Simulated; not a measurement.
Cell and atoms:

```
CELL_PARAMETERS angstrom
3.03751 0.00000 0.00000
0.00000 3.03751 0.00000
0.00000 0.00000 2.90185
ATOMIC_POSITIONS crystal
Al 0.00000 0.00000 0.00000
Ru 0.50000 0.50000 0.50000
```

### What crystal do these data define?

The formula is AlRu. The atoms follow space group P4/mmm (No. 123); the Bravais lattice is primitive tetragonal. In the cell are 1 Al, 1 Ru, which makes 1 formula unit. By contacts within bonding range, the coordination numbers are Al 10 and Ru 10. Some metal-metal contacts may not be counted.

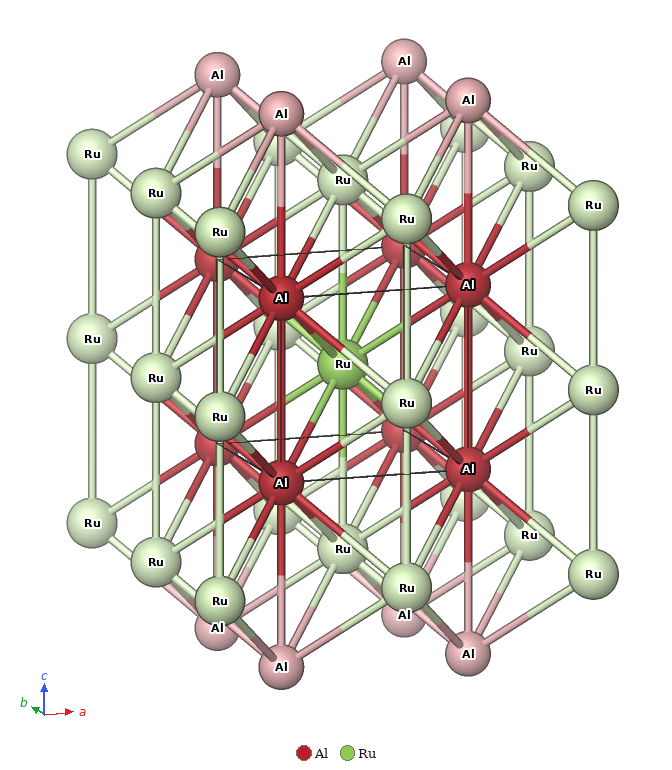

View slightly off an axis, drawn as a ball-and-stick model. The frame is the conventional unit cell; atoms at its boundary are shown with their periodic copies. Outside the box, the atoms bonded to those within are drawn, in fainter colours. Colours: aluminium red, ruthenium green.

Starting structure: a structure as deposited in the Crystallography Open Database. The cell was then strained or its atoms displaced on purpose. A calculation with the program used it as input.

The run behind this (2 atoms in its input) took 32 s (wall time) on one thread of Arm Neoverse V1, with a peak memory of 0.57 GiB. Launch command: `dft run input.yaml --threads 1 --pin off --max-ram 2048MiB --backend cpu --events-out ev --progress --plain --runs-dir out`. The host was shared, and the program was a development build.
